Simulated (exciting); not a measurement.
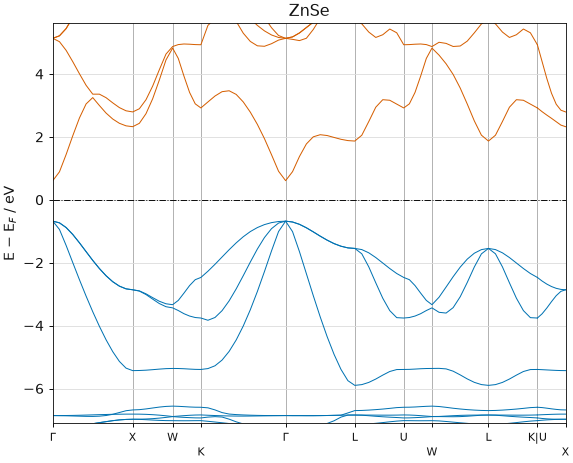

What does this figure show?

Band structure of zincblende ZnSe, space group F-43m, 2 atoms in the primitive cell (cubic a = 5.668 Å). Computed with exciting sodium: PBE, all-electron LAPW+lo, shipped species files, valence relativity iora*, no spin polarisation, no spin-orbit coupling, 8×8×8 k mesh, Fermi-Dirac smearing of 0.05 eV. Energies are counted from the Fermi level.

The material is gapped. The gap along this path is 1.29 eV and direct: both edges lie at Γ. Three bands meet at the valence-band top at Γ: it is triply degenerate (spin aside). The top valence band spans 2.7 eV and the lowest conduction band 4.2 eV. The direct gaps are 8.16 eV at W, 3.41 eV at L and 5.39 eV at K.

Spin-orbit coupling is left out, which matters for Se. LDA, GGA and most meta-GGA functionals understate gaps.

Cost: the PBE band structure behind this (2 atoms in its input) needed 5.7 min on one thread of Arm Neoverse V1. The command was `OMP_NUM_THREADS=1 exciting_smp`. The host was shared with other jobs.
